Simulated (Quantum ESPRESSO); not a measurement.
## Electronic-structure run, with input and output: Cl (part 3 of 3)

The same run, continued: Cl (Cmce, 4 atoms in the cell); Kohn-Sham DFT of a periodic cell, r2SCAN, SG15 PBE 1.2, no spin polarisation (Quantum ESPRESSO 7.5); cutoff 789.13 eV, 7×7×4 k-mesh, fermi-dirac of 0.05 eV. The structure derives from an entry of the Crystallography Open Database.

Geometry of the input (Å; fractional positions):
```
3.1450  -2.2500  0.0000
3.1450  2.2500  0.0000
0.0000  0.0000  8.2100
Cl 0.3700  0.6300  0.4000
Cl 0.1300  0.8700  0.9000
Cl 0.6300  0.3700  0.6000
Cl 0.8700  0.1300  0.1000
```

**What the program printed, continued**
```
   -17.2663 -17.1457 -13.1622 -12.8650  -5.3321  -4.9233  -3.3080  -3.1246
    -2.8194  -2.8168  -0.8227  -0.5238  -0.4341  -0.1020   2.9019   3.1245
     9.4278   9.6821  10.1243  10.6450  10.7376

          k = 0.3846-0.0000-0.2578 (  5856 PWs)   bands (ev):

   -17.2076 -17.2075 -13.0137 -13.0135  -5.1461  -5.1460  -3.2234  -3.2233
    -2.7585  -2.7584  -0.7477  -0.7477  -0.2325  -0.2324   2.9830   2.9830
     9.7016   9.7017  10.5501  10.5501  11.4835

          k = 0.3846-0.0000-0.1289 (  5852 PWs)   bands (ev):

   -17.2663 -17.1457 -13.1622 -12.8650  -5.3321  -4.9233  -3.3080  -3.1246
    -2.8194  -2.8168  -0.8227  -0.5238  -0.4341  -0.1020   2.9019   3.1245
     9.4278   9.6821  10.1243  10.6450  10.7376

          k = 0.4807 0.1344 0.0000 (  5870 PWs)   bands (ev):

   -17.2309 -17.0901 -13.1822 -12.8474  -5.3566  -4.8913  -3.6246  -3.3390
    -2.9471  -2.9141  -0.7605  -0.7387  -0.3133  -0.0589   2.8944   3.1475
     9.3489   9.7663  10.0161  10.3899  11.1955

          k = 0.4807 0.1344 0.1289 (  5860 PWs)   bands (ev):

   -17.2113 -17.1118 -13.1331 -12.8964  -5.2982  -4.9695  -3.5856  -3.3895
    -2.9326  -2.8778  -0.8026  -0.5565  -0.4252  -0.1202   2.9129   3.0987
     9.5911   9.7727  10.1105  10.7274  10.9048

          k = 0.4807 0.1344-0.2578 (  5846 PWs)   bands (ev):

   -17.1627 -17.1626 -13.0148 -13.0146  -5.1441  -5.1440  -3.4884  -3.4883
    -2.8860  -2.8859  -0.6597  -0.6597  -0.3075  -0.3074   2.9906   2.9906
     9.8667   9.8668  10.4652  10.4654  11.2536

          k = 0.4807 0.1344-0.1289 (  5860 PWs)   bands (ev):

   -17.2113 -17.1118 -13.1331 -12.8964  -5.2982  -4.9695  -3.5856  -3.3895
    -2.9325  -2.8778  -0.8026  -0.5564  -0.4252  -0.1202   2.9129   3.0987
     9.5911   9.7727  10.1105  10.7273  10.9046

          k =-0.0961-0.6720 0.0000 (  5855 PWs)   bands (ev):

   -17.1811 -17.0996 -13.1347 -12.9518  -5.2846  -5.0518  -3.6390  -3.3532
    -3.0474  -3.0210  -0.7946  -0.6074  -0.1986  -0.0466   2.9746   3.1442
     9.5206   9.8045  10.4644  10.7314  11.6666

          k =-0.0961-0.6720 0.1289 (  5852 PWs)   bands (ev):

   -17.1695 -17.1119 -13.1081 -12.9788  -5.2393  -5.0630  -3.6016  -3.4218
    -3.1050  -3.0366  -0.6966  -0.5072  -0.2378  -0.1199   2.9871   3.1146
     9.7245   9.9584  10.2929  10.8154  11.2589

          k =-0.0961-0.6720-0.2578 (  5850 PWs)   bands (ev):

   -17.1411 -17.1409 -13.0437 -13.0436  -5.1351  -5.1351  -3.5135  -3.5135
    -3.1213  -3.1212  -0.4539  -0.4538  -0.2834  -0.2833   3.0429   3.0429
    10.0903  10.0903  10.4293  10.4293  11.1521

          k =-0.0961-0.6720-0.1289 (  5852 PWs)   bands (ev):

   -17.1695 -17.1119 -13.1081 -12.9788  -5.2392  -5.0630  -3.6016  -3.4218
    -3.1050  -3.0367  -0.6966  -0.5072  -0.2378  -0.1199   2.9871   3.1146
     9.7245   9.9584  10.2929  10.8154  11.2589

          k =-0.0000-0.5376 0.0000 (  5854 PWs)   bands (ev):

   -17.1624 -17.1574 -13.0764 -13.0756  -5.2510  -5.1684  -3.3560  -3.1868
    -3.1533  -2.9855  -0.6631  -0.4689  -0.1686  -0.0478   3.1434   3.1523
     9.8156   9.8274  10.6184  10.8920  11.6736

          k =-0.0000-0.5376 0.1289 (  5839 PWs)   bands (ev):

   -17.1616 -17.1581 -13.0769 -13.0762  -5.2039  -5.1410  -3.3097  -3.2867
    -3.2440  -3.0500  -0.5642  -0.3304  -0.1314  -0.1153   3.1138   3.1182
     9.9296  10.0076  10.5030  10.8694  11.3132

          k =-0.0000-0.5376-0.2578 (  5840 PWs)   bands (ev):

   -17.1598 -17.1597 -13.0772 -13.0771  -5.1327  -5.1326  -3.3595  -3.3595
    -3.1887  -3.1886  -0.3405  -0.3404  -0.1296  -0.1295   3.0831   3.0831
    10.2078  10.2079  10.5560  10.5561  10.9367

          k =-0.0000-0.5376-0.1289 (  5839 PWs)   bands (ev):

   -17.1616 -17.1581 -13.0769 -13.0763  -5.2039  -5.1410  -3.3097  -3.2867
    -3.2441  -3.0500  -0.5642  -0.3304  -0.1314  -0.1153   3.1138   3.1182
     9.9296  10.0076  10.5029  10.8695  11.3132

          k = 0.0961-0.4032 0.0000 (  5852 PWs)   bands (ev):

   -17.2395 -17.1680 -13.1787 -12.9995  -5.3992  -5.0193  -3.2770  -3.1782
    -2.8301  -2.6448  -0.4864  -0.3610  -0.2129  -0.0848   3.0449   3.2911
     9.2319   9.4537  10.3382  10.4242  11.6081

          k = 0.0961-0.4032 0.1289 (  5842 PWs)   bands (ev):

   -17.2292 -17.1787 -13.1530 -13.0263  -5.3189  -5.0378  -3.3627  -3.2384
    -2.8216  -2.6795  -0.4285  -0.2997  -0.1182  -0.1162   3.0468   3.2297
     9.2322   9.4184  10.2413  10.7502  11.4760

          k = 0.0961-0.4032-0.2578 (  5848 PWs)   bands (ev):

   -17.2042 -17.2041 -13.0903 -13.0902  -5.1476  -5.1475  -3.3744  -3.3743
    -2.7608  -2.7607  -0.3090  -0.3090  -0.0826  -0.0825   3.1078   3.1078
     9.2870   9.2871  10.6371  10.6372  11.3352

          k = 0.0961-0.4032-0.1289 (  5842 PWs)   bands (ev):

   -17.2292 -17.1787 -13.1530 -13.0263  -5.3189  -5.0378  -3.3628  -3.2384
    -2.8216  -2.6795  -0.4285  -0.2997  -0.1183  -0.1162   3.0468   3.2297
     9.2322   9.4184  10.2413  10.7501  11.4758

          k = 0.2884-0.4032 0.0000 (  5828 PWs)   bands (ev):

   -17.2115 -17.1634 -13.1442 -13.0287  -5.3416  -5.1179  -3.4828  -3.4155
    -2.5504  -2.5424  -0.4988  -0.4952  -0.1915  -0.1441   3.1076   3.2446
     9.0376   9.1048  10.4506  10.6598  11.5147

          k = 0.2884-0.4032 0.1289 (  5843 PWs)   bands (ev):

   -17.2045 -17.1705 -13.1279 -13.0463  -5.2743  -5.1043  -3.5808  -3.4892
    -2.5620  -2.5460  -0.4825  -0.4489  -0.1295  -0.0819   3.0846   3.1904
     9.1230   9.1872  10.4061  10.7759  11.1108

          k = 0.2884-0.4032-0.2578 (  5864 PWs)   bands (ev):

   -17.1876 -17.1875 -13.0877 -13.0876  -5.1467  -5.1466  -3.6215  -3.6215
    -2.5606  -2.5605  -0.4418  -0.4417  -0.0375  -0.0375   3.0977   3.0977
     9.2481   9.2482  10.5595  10.5596  11.1805

          k = 0.2884-0.4032-0.1289 (  5843 PWs)   bands (ev):

   -17.2045 -17.1705 -13.1279 -13.0463  -5.2743  -5.1043  -3.5808  -3.4892
    -2.5620  -2.5459  -0.4824  -0.4490  -0.1294  -0.0819   3.0846   3.1904
     9.1229   9.1873  10.4061  10.7759  11.1109

          k = 0.3846-0.2688 0.0000 (  5846 PWs)   bands (ev):

   -17.2364 -17.1318 -13.1816 -12.9339  -5.3806  -4.9782  -3.4392  -3.4178
    -2.7933  -2.6268  -0.5803  -0.5246  -0.1964  -0.1566   2.9714   3.2189
     9.2010   9.7444   9.9056  10.4647  11.6758

          k = 0.3846-0.2688 0.1289 (  5837 PWs)   bands (ev):

   -17.2216 -17.1477 -13.1456 -12.9705  -5.3129  -5.0166  -3.5150  -3.4139
    -2.7624  -2.6555  -0.6203  -0.3895  -0.2736  -0.1105   2.9926   3.1751
     9.3017   9.7617  10.1061  10.3933  11.2414

          k = 0.3846-0.2688-0.2578 (  5842 PWs)   bands (ev):

   -17.1853 -17.1852 -13.0584 -13.0582  -5.1522  -5.1522  -3.4939  -3.4938
    -2.7149  -2.7148  -0.4961  -0.4960  -0.1670  -0.1670   3.0732   3.0732
     9.5755   9.5756  10.3783  10.3784  11.0855

          k = 0.3846-0.2688-0.1289 (  5837 PWs)   bands (ev):

   -17.2216 -17.1477 -13.1456 -12.9705  -5.3130  -5.0166  -3.5150  -3.4138
    -2.7625  -2.6555  -0.6203  -0.3895  -0.2735  -0.1106   2.9926   3.1751
     9.3017   9.7617  10.1060  10.3933  11.2413

          k = 0.4807-0.1344 0.0000 (  5870 PWs)   bands (ev):

   -17.2309 -17.0901 -13.1822 -12.8474  -5.3566  -4.8913  -3.6246  -3.3390
    -2.9471  -2.9141  -0.7605  -0.7387  -0.3133  -0.0589   2.8944   3.1475
     9.3489   9.7663  10.0161  10.3899  11.1955

          k = 0.4807-0.1344 0.1289 (  5860 PWs)   bands (ev):

   -17.2113 -17.1118 -13.1331 -12.8964  -5.2982  -4.9695  -3.5856  -3.3895
    -2.9325  -2.8778  -0.8026  -0.5564  -0.4252  -0.1202   2.9129   3.0987
     9.5911   9.7727  10.1105  10.7273  10.9046

          k = 0.4807-0.1344-0.2578 (  5846 PWs)   bands (ev):

   -17.1627 -17.1626 -13.0148 -13.0146  -5.1441  -5.1440  -3.4884  -3.4883
    -2.8860  -2.8859  -0.6597  -0.6597  -0.3075  -0.3074   2.9906   2.9906
     9.8667   9.8668  10.4652  10.4653  11.2536

          k = 0.4807-0.1344-0.1289 (  5860 PWs)   bands (ev):

   -17.2113 -17.1118 -13.1331 -12.8964  -5.2982  -4.9695  -3.5856  -3.3895
    -2.9326  -2.8778  -0.8026  -0.5565  -0.4252  -0.1202   2.9129   3.0987
     9.5911   9.7726  10.1105  10.7273  10.9046

          k = 0.5769-0.0000 0.0000 (  5858 PWs)   bands (ev):

   -17.2089 -17.0594 -13.1671 -12.8133  -5.3196  -4.8789  -3.8859  -3.4053
    -2.9903  -2.9270  -0.9336  -0.8965  -0.3840  -0.0238   2.8823   3.0989
     9.4058   9.4343   9.5349  10.2272  11.2305

          k = 0.5769-0.0000 0.1289 (  5877 PWs)   bands (ev):

   -17.1881 -17.0825 -13.1150 -12.8650  -5.2701  -4.9630  -3.8289  -3.4946
    -2.9385  -2.8803  -0.9033  -0.7438  -0.5027  -0.1381   2.8791   3.0347
     9.4454   9.5960  10.1131  10.3569  11.0502

          k = 0.5769-0.0000-0.2578 (  5886 PWs)   bands (ev):

   -17.1366 -17.1365 -12.9899 -12.9897  -5.1330  -5.1329  -3.6766  -3.6765
    -2.8614  -2.8613  -0.7421  -0.7421  -0.4278  -0.4278   2.9239   2.9239
     9.7017   9.7017  10.6832  10.6832  11.2140

          k = 0.5769-0.0000-0.1289 (  5877 PWs)   bands (ev):

   -17.1881 -17.0825 -13.1150 -12.8650  -5.2701  -4.9630  -3.8289  -3.4946
    -2.9385  -2.8803  -0.9033  -0.7438  -0.5027  -0.1381   2.8791   3.0347
     9.4454   9.5960  10.1131  10.3569  11.0502

          k =-0.0000-0.8064 0.0000 (  5886 PWs)   bands (ev):

   -17.1893 -17.0609 -13.1521 -12.8541  -5.2993  -4.9291  -3.8921  -3.3927
    -3.0898  -2.9775  -0.9479  -0.8102  -0.3083  -0.0200   2.8851   3.0962
     9.1646   9.6840  10.1184  10.1502  11.3699

          k =-0.0000-0.8064 0.1289 (  5869 PWs)   bands (ev):

   -17.1714 -17.0806 -13.1083 -12.8977  -5.2540  -4.9913  -3.8326  -3.4843
    -3.0796  -2.9425  -0.7974  -0.7650  -0.3956  -0.1465   2.8959   3.0546
     9.4255   9.6619  10.2680  10.5146  11.1304

          k =-0.0000-0.8064-0.2578 (  5872 PWs)   bands (ev):

   -17.1269 -17.1268 -13.0029 -13.0028  -5.1314  -5.1314  -3.6736  -3.6735
    -2.9897  -2.9896  -0.5998  -0.5998  -0.4608  -0.4607   2.9598   2.9598
     9.7507   9.7507  10.6598  10.6602  11.1599

          k =-0.0000-0.8064-0.1289 (  5869 PWs)   bands (ev):

   -17.1714 -17.0806 -13.1083 -12.8977  -5.2540  -4.9913  -3.8326  -3.4843
    -3.0795  -2.9425  -0.7974  -0.7650  -0.3956  -0.1465   2.8959   3.0546
     9.4255   9.6620  10.2680  10.5145  11.1304

          k = 0.0961-0.6720 0.0000 (  5855 PWs)   bands (ev):

   -17.1811 -17.0996 -13.1347 -12.9518  -5.2846  -5.0518  -3.6390  -3.3532
    -3.0474  -3.0210  -0.7946  -0.6074  -0.1986  -0.0466   2.9746   3.1442
     9.5206   9.8045  10.4644  10.7314  11.6666

          k = 0.0961-0.6720 0.1289 (  5852 PWs)   bands (ev):

   -17.1695 -17.1119 -13.1081 -12.9788  -5.2393  -5.0630  -3.6016  -3.4218
    -3.1050  -3.0366  -0.6966  -0.5072  -0.2378  -0.1199   2.9871   3.1146
     9.7245   9.9584  10.2929  10.8154  11.2589

          k = 0.0961-0.6720-0.2578 (  5850 PWs)   bands (ev):

   -17.1411 -17.1409 -13.0437 -13.0436  -5.1351  -5.1351  -3.5135  -3.5135
    -3.1213  -3.1212  -0.4539  -0.4538  -0.2834  -0.2833   3.0429   3.0429
    10.0903  10.0903  10.4293  10.4294  11.1521

          k = 0.0961-0.6720-0.1289 (  5852 PWs)   bands (ev):

   -17.1695 -17.1119 -13.1081 -12.9788  -5.2392  -5.0630  -3.6016  -3.4218
    -3.1050  -3.0367  -0.6966  -0.5072  -0.2378  -0.1199   2.9871   3.1146
     9.7245   9.9584  10.2929  10.8154  11.2589

          k = 0.1923-0.5376 0.0000 (  5840 PWs)   bands (ev):

   -17.1773 -17.1590 -13.0982 -13.0619  -5.2326  -5.2167  -3.4741  -3.4158
    -2.8402  -2.6730  -0.6129  -0.4812  -0.1640  -0.1106   3.1450   3.1778
     9.1995   9.6989  10.1988  11.4360  11.5629

          k = 0.1923-0.5376 0.1289 (  5843 PWs)   bands (ev):

   -17.1746 -17.1616 -13.0934 -13.0678  -5.1956  -5.1705  -3.5433  -3.5032
    -2.8436  -2.7179  -0.5626  -0.3718  -0.1682  -0.0651   3.1092   3.1397
     9.3108   9.7061  10.3600  11.2625  11.2865

          k = 0.1923-0.5376-0.2578 (  5858 PWs)   bands (ev):

   -17.1681 -17.1680 -13.0813 -13.0811  -5.1381  -5.1381  -3.6052  -3.6052
    -2.8013  -2.8012  -0.4216  -0.4215  -0.0637  -0.0637   3.0863   3.0863
     9.5643   9.5644  10.8431  10.8431  11.1323

          k = 0.1923-0.5376-0.1289 (  5843 PWs)   bands (ev):

   -17.1746 -17.1616 -13.0934 -13.0678  -5.1956  -5.1706  -3.5432  -3.5032
    -2.8436  -2.7179  -0.5626  -0.3717  -0.1682  -0.0650   3.1092   3.1397
     9.3108   9.7061  10.3600  11.2624  11.2865

     the Fermi energy is     1.3565 ev

!    total energy              =    -120.83903057 Ry
     estimated scf accuracy    <          6.0E-09 Ry
     smearing contrib. (-TS)   =      -0.00000000 Ry
     internal energy E=F+TS    =    -120.83903057 Ry

     The total energy is F=E-TS. E is the sum of the following terms:
     one-electron contribution =     -33.11490557 Ry
     hartree contribution      =      25.97572912 Ry
     xc contribution           =     -23.11281938 Ry
     ewald contribution        =     -90.58703473 Ry

     convergence has been achieved in  10 iterations

     Forces acting on atoms (cartesian axes, Ry/au):

     atom    1 type  1   force =     0.00000033   -0.00132960   -0.00345750
     atom    2 type  1   force =    -0.00000051    0.00131806   -0.00344049
     atom    3 type  1   force =     0.00000038    0.00132997    0.00345819
     atom    4 type  1   force =    -0.00000021   -0.00131843    0.00343980

     Total force =     0.007389     Total SCF correction =     0.000117

     Computing stress (Cartesian axis) and pressure

          total   stress  (Ry/bohr**3)                   (kbar)     P=       -2.71
   0.00000706  -0.00000000  -0.00000000            1.04       -0.00       -0.00
  -0.00000000  -0.00002735  -0.00000002           -0.00       -4.02       -0.00
  -0.00000000  -0.00000002  -0.00003505           -0.00       -0.00       -5.16

=------------------------------------------------------------------------------=
   JOB DONE.
=------------------------------------------------------------------------------=
```

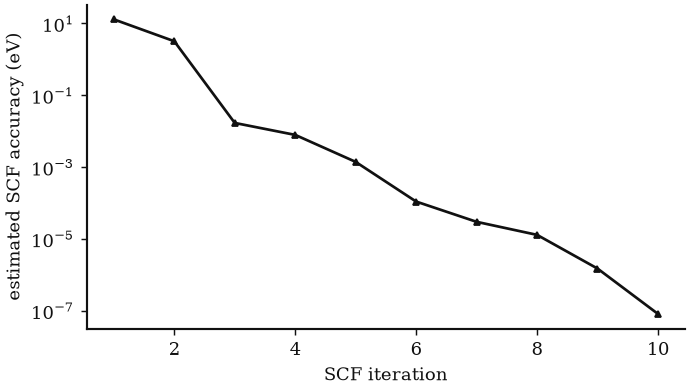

Figure 1. Convergence of the self-consistent field: estimated SCF accuracy against the iteration. The field takes 10 iterations in all.

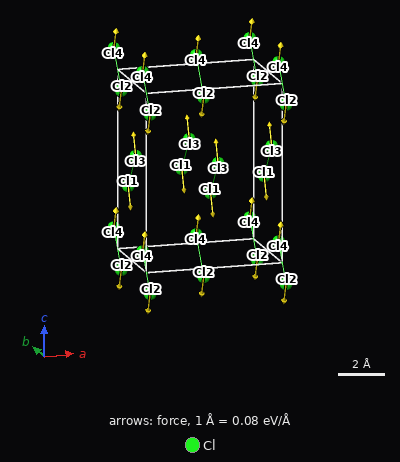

Figure 2. Forces on the atoms as yellow arrows (ball-and-stick view of the cell 2 times as large as that of the calculation, set on its symmetry axes, seen slightly off an axis; atoms are numbered from 1 in the order of the input). The largest act on all 4 Cl atoms (0.10 eV/Å). The geometry is not a stationary point of this energy.

**Summary**

| quantity | value |
| --- | --- |
| outcome | converged |
| space group (tolerance 0.01 Å) | Cmce (64) |
| electrons treated | 28 |
| free energy | −1644.0988 eV |
| Fermi energy of the self-consistent step | 1.357 eV |
| gap on the k-point mesh | 2.82 eV |
| gap on the band path | 2.80 eV |
| pressure | −0.27 GPa |
| largest force (length of the vector) | 0.095 eV/Å |
| wall time | 8.1 min (CPU time 16 min) |
| peak memory | 0.4 GiB |

Further notes kept with the run: potentials made for another functional; this file of Cl or I parts from the other sets. Points of doubt noted for this run: potentials made for another functional; this file of cl or i parts from the other sets.

Hardware used: 2 MPI ranks of Intel Xeon Platinum 8488C (Sapphire Rapids). The host was shared with other jobs.
